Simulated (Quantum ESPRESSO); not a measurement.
# Run report: NbRu, band-structure run (part 2 of 2)

Continued. System: NbRu (Pm-3m, 2 atoms in the cell). Method: Kohn-Sham DFT of a periodic cell, PBEsol, spin-orbit coupling, PseudoDojo 0.4 FR PBEsol standard, no spin polarisation (Quantum ESPRESSO 7.5); cutoff 1142.88 eV, 8×8×8 k-mesh, fermi-dirac of 0.05 eV. The structure derives from an entry of the Crystallography Open Database.

Geometry of the input (Å; fractional positions):
```
3.1840  0.0000  0.0000
0.0000  3.1840  0.0000
0.0000  0.0000  3.1840
Ru 0.5000  0.5000  0.5000
Nb 0.0000  0.0000  0.0000
```

## The program's output, continued
```
   -52.3939 -52.3939 -34.8776 -34.8776 -24.7629 -24.7629 -21.3738 -21.3738
   -21.3392 -21.3392 -12.3485 -12.3485 -10.2795 -10.2795 -10.1534 -10.1534
    14.4356  14.4356  15.6918  15.6918  16.0418  16.0418  17.8532  17.8532
    18.1482  18.1482  18.9695  18.9695  20.4223  20.4223  21.2603  21.2603
    21.4314  21.4314  21.7328  21.7328  23.6985  23.6985  26.8171  26.8171
    31.1923  31.1923  32.7054  32.7054

          k = 0.0000 0.1250 0.3750 (  2826 PWs)   bands (ev):

   -52.3915 -52.3915 -34.8685 -34.8685 -24.7694 -24.7694 -21.3948 -21.3948
   -21.3349 -21.3349 -12.3891 -12.3891 -10.3647 -10.3647 -10.1500 -10.1500
    15.4485  15.4485  16.2129  16.2129  16.6934  16.6934  17.8819  17.8819
    18.1109  18.1109  18.7715  18.7715  19.6375  19.6375  20.5605  20.5605
    21.1858  21.1858  21.9709  21.9709  23.0749  23.0749  25.1979  25.1979
    33.1414  33.1414  35.1923  35.1932

          k = 0.0000 0.1250-0.5000 (  2838 PWs)   bands (ev):

   -52.3904 -52.3904 -34.8648 -34.8648 -24.7721 -24.7721 -21.4034 -21.4034
   -21.3331 -21.3331 -12.4068 -12.4068 -10.3985 -10.3985 -10.1483 -10.1483
    16.1326  16.1326  16.2854  16.2854  17.0030  17.0030  17.9926  17.9926
    18.0632  18.0632  18.4496  18.4496  19.3759  19.3759  20.3553  20.3553
    21.3562  21.3562  21.8681  21.8681  22.6782  22.6782  24.6880  24.6880
    34.0764  34.0764  34.2867  34.2867

          k = 0.0000 0.2500 0.2500 (  2824 PWs)   bands (ev):

   -52.3915 -52.3915 -34.8673 -34.8673 -24.7712 -24.7712 -21.3897 -21.3897
   -21.3465 -21.3465 -12.3758 -12.3758 -10.3235 -10.3235 -10.1813 -10.1813
    14.9148  14.9148  15.8442  15.8442  16.7542  16.7542  17.4259  17.4259
    18.1454  18.1454  18.6525  18.6525  20.5485  20.5485  20.9217  20.9217
    21.4792  21.4792  21.5846  21.5846  24.0877  24.0877  27.2019  27.2019
    30.1668  30.1668  33.6432  33.6432

          k = 0.0000 0.2500 0.3750 (  2824 PWs)   bands (ev):

   -52.3891 -52.3891 -34.8571 -34.8571 -24.7796 -24.7796 -21.4112 -21.4112
   -21.3479 -21.3479 -12.4061 -12.4061 -10.3870 -10.3870 -10.1843 -10.1843
    15.3303  15.3303  15.8493  15.8493  17.2538  17.2538  17.5615  17.5615
    17.9497  17.9497  18.6012  18.6012  20.3076  20.3076  20.8070  20.8070
    21.9491  21.9491  22.1899  22.1899  23.8664  23.8664  25.6368  25.6368
    31.2663  31.2663  33.9472  33.9472

          k = 0.0000 0.2500-0.5000 (  2840 PWs)   bands (ev):

   -52.3881 -52.3881 -34.8528 -34.8528 -24.7831 -24.7831 -21.4206 -21.4206
   -21.3478 -21.3478 -12.4195 -12.4195 -10.4147 -10.4147 -10.1826 -10.1826
    15.5679  15.5679  15.7106  15.7106  17.3700  17.3700  17.4943  17.4943
    17.9087  17.9087  18.9739  18.9739  20.4193  20.4193  20.5558  20.5558
    22.3429  22.3429  22.7486  22.7486  23.4522  23.4522  24.6366  24.6366
    32.4418  32.4418  32.7234  32.7234

          k = 0.0000 0.3750 0.3750 (  2830 PWs)   bands (ev):

   -52.3868 -52.3868 -34.8456 -34.8456 -24.7899 -24.7899 -21.4332 -21.4332
   -21.3548 -21.3548 -12.4260 -12.4260 -10.4267 -10.4267 -10.1962 -10.1962
    15.1233  15.1233  15.4330  15.4330  16.8770  16.8770  17.2479  17.2479
    18.7285  18.7285  19.5324  19.5324  20.9010  20.9010  21.3631  21.3631
    21.7778  21.7778  23.2053  23.2053  24.2443  24.2443  25.1083  25.1083
    30.7383  30.7383  32.5328  32.5328

          k = 0.0000 0.3750-0.5000 (  2830 PWs)   bands (ev):

   -52.3858 -52.3858 -34.8409 -34.8409 -24.7942 -24.7942 -21.4434 -21.4434
   -21.3566 -21.3566 -12.4351 -12.4351 -10.4463 -10.4463 -10.1964 -10.1964
    15.0585  15.0585  15.2342  15.2342  16.8380  16.8380  16.9005  16.9005
    19.2786  19.2786  20.5341  20.5341  20.5414  20.5414  21.5098  21.5098
    22.2220  22.2220  23.8641  23.8641  24.0838  24.0838  24.2692  24.2692
    31.2200  31.2200  31.5614  31.5614

          k = 0.0000-0.5000-0.5000 (  2832 PWs)   bands (ev):

   -52.3848 -52.3848 -34.8359 -34.8359 -24.7988 -24.7988 -21.4538 -21.4538
   -21.3591 -21.3591 -12.4424 -12.4424 -10.4627 -10.4627 -10.1973 -10.1973
    14.8668  14.8668  15.0619  15.0619  16.6405  16.6405  16.6972  16.6972
    20.3094  20.3094  20.6539  20.6539  21.5774  21.5774  21.5800  21.5800
    21.9067  21.9067  23.7604  23.7604  24.3233  24.3233  24.3283  24.3283
    30.8256  30.8256  31.1933  31.1933

          k = 0.1250 0.1250 0.1250 (  2824 PWs)   bands (ev):

   -52.3954 -52.3954 -34.8827 -34.8827 -24.7594 -24.7594 -21.3550 -21.3550
   -21.3490 -21.3490 -12.3244 -12.3244 -10.1999 -10.1999 -10.1813 -10.1813
    13.9173  13.9173  15.5291  15.5291  15.5377  15.5377  17.9362  17.9362
    17.9949  17.9949  18.9140  18.9140  21.1937  21.1937  21.2418  21.2418
    21.4079  21.4079  23.1762  23.1762  23.2028  23.2028  29.3767  29.3767
    29.8036  29.8036  30.0190  30.0190

          k = 0.1250 0.1250 0.2500 (  2813 PWs)   bands (ev):

   -52.3929 -52.3929 -34.8733 -34.8733 -24.7663 -24.7663 -21.3754 -21.3754
   -21.3474 -21.3474 -12.3589 -12.3589 -10.2824 -10.2824 -10.1820 -10.1820
    14.6793  14.6793  15.9182  15.9182  16.1680  16.1680  17.7488  17.7488
    17.8220  17.8220  18.7336  18.7336  20.6699  20.6699  21.1153  21.1153
    21.6397  21.6397  21.9010  21.9010  23.2904  23.2904  27.6523  27.6523
    31.0733  31.0733  31.8630  31.8630

          k = 0.1250 0.1250 0.3750 (  2830 PWs)   bands (ev):

   -52.3905 -52.3905 -34.8638 -34.8638 -24.7733 -24.7733 -21.3977 -21.3977
   -21.3435 -21.3435 -12.3964 -12.3964 -10.3665 -10.3665 -10.1754 -10.1754
    15.5755  15.5755  16.4619  16.4619  16.5924  16.5924  17.6268  17.6268
    17.9292  17.9292  18.3897  18.3897  20.0402  20.0402  20.9327  20.9327
    21.2456  21.2456  22.1654  22.1654  23.1024  23.1024  25.7635  25.7635
    32.5704  32.5704  33.9125  33.9125

          k = 0.1250 0.1250-0.5000 (  2830 PWs)   bands (ev):

   -52.3895 -52.3895 -34.8599 -34.8599 -24.7763 -24.7763 -21.4069 -21.4069
   -21.3419 -21.3419 -12.4129 -12.4129 -10.3997 -10.3997 -10.1726 -10.1726
    16.2329  16.2329  16.3082  16.3082  16.8397  16.8397  17.4477  17.4477
    18.1992  18.1992  18.4335  18.4335  19.7437  19.7437  20.5770  20.5770
    20.9981  20.9981  22.8104  22.8104  22.9732  22.9732  24.8310  24.8310
    33.6349  33.6349  33.7034  33.7034

          k = 0.1250 0.2500 0.2500 (  2833 PWs)   bands (ev):

   -52.3905 -52.3905 -34.8629 -34.8629 -24.7746 -24.7746 -21.3883 -21.3883
   -21.3576 -21.3576 -12.3860 -12.3860 -10.3185 -10.3185 -10.2183 -10.2183
    15.2177  15.2177  16.1427  16.1427  16.7997  16.7997  17.3548  17.3548
    17.7498  17.7498  18.0500  18.0500  21.0510  21.0510  21.2718  21.2718
    21.5399  21.5399  21.9432  21.9432  23.2833  23.2833  28.2890  28.2890
    30.0701  30.0701  32.3449  32.3449

          k = 0.1250 0.2500 0.3750 (  2841 PWs)   bands (ev):

   -52.3882 -52.3882 -34.8525 -34.8525 -24.7830 -24.7830 -21.4102 -21.4102
   -21.3585 -21.3585 -12.4160 -12.4160 -10.3846 -10.3846 -10.2193 -10.2193
    15.6134  15.6134  16.1171  16.1171  17.1638  17.1638  17.2760  17.2760
    17.8307  17.8307  18.2555  18.2555  20.7371  20.7371  20.9016  20.9016
    21.6598  21.6598  22.9676  22.9676  23.3131  23.3131  26.6057  26.6057
    31.0574  31.0574  33.3966  33.3966

          k = 0.1250 0.2500-0.5000 (  2830 PWs)   bands (ev):

   -52.3872 -52.3872 -34.8482 -34.8482 -24.7865 -24.7865 -21.4200 -21.4200
   -21.3581 -21.3581 -12.4293 -12.4293 -10.4136 -10.4136 -10.2164 -10.2164
    15.8180  15.8180  15.9194  15.9194  17.1396  17.1396  17.2296  17.2296
    17.9887  17.9887  18.8583  18.8583  20.5692  20.5692  20.7575  20.7575
    21.3913  21.3913  23.3747  23.3747  24.0921  24.0921  25.1880  25.1880
    32.3439  32.3439  32.4003  32.4003

          k = 0.1250 0.3750 0.3750 (  2817 PWs)   bands (ev):

   -52.3858 -52.3858 -34.8411 -34.8411 -24.7928 -24.7928 -21.4304 -21.4304
   -21.3655 -21.3655 -12.4384 -12.4384 -10.4249 -10.4249 -10.2359 -10.2359
    15.4335  15.4335  15.6875  15.6875  16.8470  16.8470  17.1239  17.1239
    18.6316  18.6316  19.1229  19.1229  20.8043  20.8043  21.5110  21.5110
    21.6174  21.6174  23.4959  23.4959  24.0482  24.0482  26.4166  26.4166
    30.4687  30.4687  32.4491  32.4491

          k = 0.1250 0.3750-0.5000 (  2830 PWs)   bands (ev):

   -52.3848 -52.3848 -34.8364 -34.8364 -24.7969 -24.7969 -21.4401 -21.4401
   -21.3670 -21.3670 -12.4485 -12.4485 -10.4460 -10.4460 -10.2369 -10.2369
    15.3472  15.3472  15.5057  15.5057  16.8090  16.8090  16.8647  16.8647
    19.1208  19.1208  20.0234  20.0234  20.5934  20.5934  21.4407  21.4407
    21.7182  21.7182  23.6288  23.6288  25.0242  25.0242  25.4277  25.4277
    31.1116  31.1116  31.1643  31.1643

          k = 0.1250-0.5000-0.5000 (  2836 PWs)   bands (ev):

   -52.3839 -52.3839 -34.8315 -34.8315 -24.8012 -24.8012 -21.4498 -21.4498
   -21.3692 -21.3692 -12.4573 -12.4573 -10.4638 -10.4638 -10.2395 -10.2395
    15.1707  15.1707  15.3535  15.3535  16.6372  16.6372  16.6902  16.6902
    20.3191  20.3191  20.6358  20.6358  20.7271  20.7271  20.7472  20.7472
    22.0817  22.0817  23.7856  23.7856  25.3620  25.3620  25.3731  25.3731
    30.6496  30.6496  30.6654  30.6654

          k = 0.2500 0.2500 0.2500 (  2812 PWs)   bands (ev):

   -52.3882 -52.3882 -34.8521 -34.8521 -24.7829 -24.7829 -21.3862 -21.3862
   -21.3828 -21.3828 -12.4125 -12.4125 -10.3116 -10.3116 -10.2989 -10.2989
    15.9433  15.9433  16.8743  16.8743  16.9080  16.9080  17.1408  17.1408
    17.2166  17.2166  17.2502  17.2502  21.3750  21.3750  21.4318  21.4318
    22.1484  22.1484  22.2103  22.2103  22.9433  22.9433  29.9686  29.9686
    30.1724  30.1724  30.2907  30.2907

          k = 0.2500 0.2500 0.3750 (  2838 PWs)   bands (ev):

   -52.3858 -52.3858 -34.8413 -34.8413 -24.7914 -24.7914 -21.4107 -21.4107
   -21.3811 -21.3811 -12.4417 -12.4417 -10.3861 -10.3861 -10.2928 -10.2928
    16.1857  16.1857  16.4653  16.4653  16.9702  16.9702  17.1270  17.1270
    17.5077  17.5077  17.9434  17.9434  21.0707  21.0707  21.2532  21.2532
    21.6214  21.6214  22.9293  22.9293  24.2536  24.2536  27.9905  27.9905
    30.4763  30.4763  31.9997  31.9997

          k = 0.2500 0.2500-0.5000 (  2834 PWs)   bands (ev):

   -52.3849 -52.3849 -34.8369 -34.8369 -24.7949 -24.7949 -21.4215 -21.4215
   -21.3797 -21.3797 -12.4546 -12.4546 -10.4180 -10.4180 -10.2877 -10.2877
    16.1234  16.1234  16.2039  16.2039  16.9826  16.9826  17.1137  17.1137
    17.8603  17.8603  18.6448  18.6448  20.7881  20.7881  20.8901  20.8901
    21.4840  21.4840  23.3719  23.3719  25.6352  25.6352  26.2088  26.2088
    31.2779  31.2779  32.0595  32.0595

          k = 0.2500 0.3750 0.3750 (  2818 PWs)   bands (ev):

   -52.3835 -52.3835 -34.8302 -34.8302 -24.7999 -24.7999 -21.4235 -21.4235
   -21.3911 -21.3911 -12.4699 -12.4699 -10.4207 -10.4207 -10.3284 -10.3284
    16.1452  16.1452  16.2708  16.2708  16.8200  16.8200  17.1228  17.1228
    18.1940  18.1940  18.3093  18.3093  20.8760  20.8760  21.0812  21.0812
    22.2143  22.2143  23.1488  23.1488  25.5412  25.5412  28.2590  28.2590
    29.7797  29.7797  31.7779  31.7779

          k = 0.2500 0.3750-0.5000 (  2838 PWs)   bands (ev):

   -52.3826 -52.3826 -34.8255 -34.8255 -24.8035 -24.8035 -21.4324 -21.4324
   -21.3915 -21.3915 -12.4823 -12.4823 -10.4460 -10.4460 -10.3308 -10.3308
    16.0550  16.0550  16.1099  16.1099  16.8612  16.8612  16.9122  16.9122
    18.5410  18.5410  19.0530  19.0530  20.6210  20.6210  20.8618  20.8618
    22.3152  22.3152  23.5486  23.5486  26.7975  26.7975  26.9878  26.9878
    29.9527  29.9527  31.0630  31.0630

          k = 0.2500-0.5000-0.5000 (  2832 PWs)   bands (ev):

   -52.3816 -52.3816 -34.8208 -34.8208 -24.8071 -24.8071 -21.4401 -21.4401
   -21.3931 -21.3931 -12.4945 -12.4945 -10.4665 -10.4665 -10.3384 -10.3384
    16.0040  16.0040  16.0794  16.0794  16.6816  16.6816  16.7224  16.7224
    19.3678  19.3678  19.4128  19.4128  20.3543  20.3543  20.7039  20.7039
    22.6129  22.6129  23.8359  23.8359  27.1900  27.1900  27.2283  27.2283
    29.3947  29.3947  30.2611  30.2611

          k = 0.3750 0.3750 0.3750 (  2839 PWs)   bands (ev):

   -52.3812 -52.3812 -34.8192 -34.8192 -24.8072 -24.8072 -21.4178 -21.4178
   -21.4151 -21.4151 -12.5036 -12.5036 -10.4192 -10.4192 -10.4137 -10.4137
    16.3067  16.3067  16.8915  16.8915  16.9279  16.9279  17.6962  17.6962
    17.7755  17.7755  17.7954  17.7954  20.7438  20.7438  20.7928  20.7928
    23.1106  23.1106  23.1148  23.1148  26.9596  26.9596  28.9888  28.9888
    30.0413  30.0413  30.1265  30.1265

          k = 0.3750 0.3750-0.5000 (  2842 PWs)   bands (ev):

   -52.3803 -52.3803 -34.8147 -34.8147 -24.8103 -24.8103 -21.4270 -21.4270
   -21.4135 -21.4135 -12.5182 -12.5182 -10.4518 -10.4518 -10.4145 -10.4145
    16.4958  16.4958  16.5845  16.5845  17.1005  17.1005  17.4039  17.4039
    17.9186  17.9186  18.3729  18.3729  20.5105  20.5105  20.6864  20.6864
    23.1214  23.1214  23.6407  23.6407  28.3031  28.3031  28.3435  28.3435
    28.7166  28.7166  31.3915  31.3915

          k = 0.3750-0.5000-0.5000 (  2860 PWs)   bands (ev):

   -52.3794 -52.3794 -34.8102 -34.8102 -24.8131 -24.8131 -21.4304 -21.4304
   -21.4167 -21.4167 -12.5337 -12.5337 -10.4693 -10.4693 -10.4327 -10.4327
    16.8318  16.8318  16.8525  16.8525  16.8980  16.8980  17.1085  17.1085
    18.2583  18.2583  18.3245  18.3245  20.3837  20.3837  20.5734  20.5734
    23.4167  23.4167  23.8861  23.8861  28.0830  28.0830  29.0565  29.0565
    29.1409  29.1409  30.0213  30.0213

          k =-0.5000-0.5000-0.5000 (  2872 PWs)   bands (ev):

   -52.3784 -52.3784 -34.8057 -34.8057 -24.8157 -24.8157 -21.4264 -21.4264
   -21.4264 -21.4264 -12.5505 -12.5505 -10.4704 -10.4704 -10.4704 -10.4704
    17.1361  17.1361  17.1544  17.1544  17.1544  17.1544  17.5890  17.5890
    17.7547  17.7547  17.7547  17.7547  20.3964  20.3964  20.3964  20.3964
    23.9070  23.9070  23.9070  23.9070  27.5227  27.5227  30.1182  30.1182
    30.3654  30.3654  30.3654  30.3654

     the Fermi energy is    20.5715 ev

!    total energy              =    -326.56203266 Ry
     estimated scf accuracy    <          6.2E-11 Ry
     smearing contrib. (-TS)   =      -0.00235052 Ry
     internal energy E=F+TS    =    -326.55968213 Ry

     The total energy is F=E-TS. E is the sum of the following terms:
     one-electron contribution =     -58.25276179 Ry
     hartree contribution      =      47.42739407 Ry
     xc contribution           =     -59.87833085 Ry
     ewald contribution        =    -255.85598356 Ry

     convergence has been achieved in  11 iterations

     Forces acting on atoms (cartesian axes, Ry/au):

     atom    1 type  1   force =     0.00000000    0.00000000    0.00000000
     atom    2 type  2   force =     0.00000000    0.00000000    0.00000000

     Total force =     0.000000     Total SCF correction =     0.000000

     Computing stress (Cartesian axis) and pressure

          total   stress  (Ry/bohr**3)                   (kbar)     P=      -89.02
  -0.00060512   0.00000000   0.00000000          -89.02        0.00        0.00
   0.00000000  -0.00060512   0.00000000            0.00      -89.02        0.00
   0.00000000   0.00000000  -0.00060512            0.00        0.00      -89.02

=------------------------------------------------------------------------------=
   JOB DONE.
=------------------------------------------------------------------------------=
```

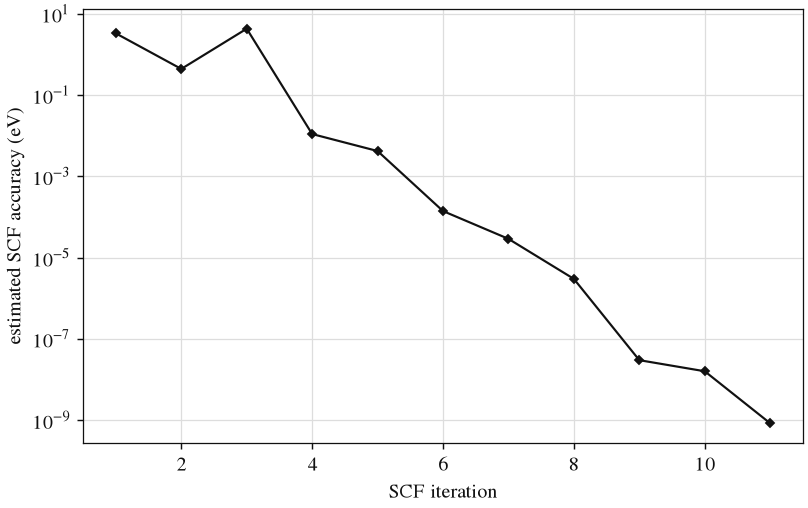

Fig. 1: Convergence of the self-consistent field: estimated SCF accuracy against the iteration. The field takes 11 iterations in all.

## Results in brief

```json
{"quantity": "outcome", "value": "converged"}
{"quantity": "space group (tolerance 0.01 Å)", "value": "Pm-3m (221)"}
{"quantity": "electrons treated", "value": "29"}
{"quantity": "free energy", "value": "−4443.1028 eV"}
{"quantity": "Fermi energy", "value": "20.572 eV"}
{"quantity": "gap on the k-point mesh", "value": "none (metallic)"}
{"quantity": "pressure", "value": "−8.90 GPa"}
{"quantity": "largest force (length of the vector)", "value": "under 0.001 eV/Å"}
{"quantity": "wall time", "value": "2.7 min (CPU time 5.3 min)"}
{"quantity": "peak memory", "value": "0.38 GiB"}
```

## Remarks

The cell is under a tension of 8.9 GPa at this level, so it is not at its volume of zero pressure.

Hardware used: 2 MPI ranks of Intel Xeon at 2.7 GHz. The host was shared with other jobs.
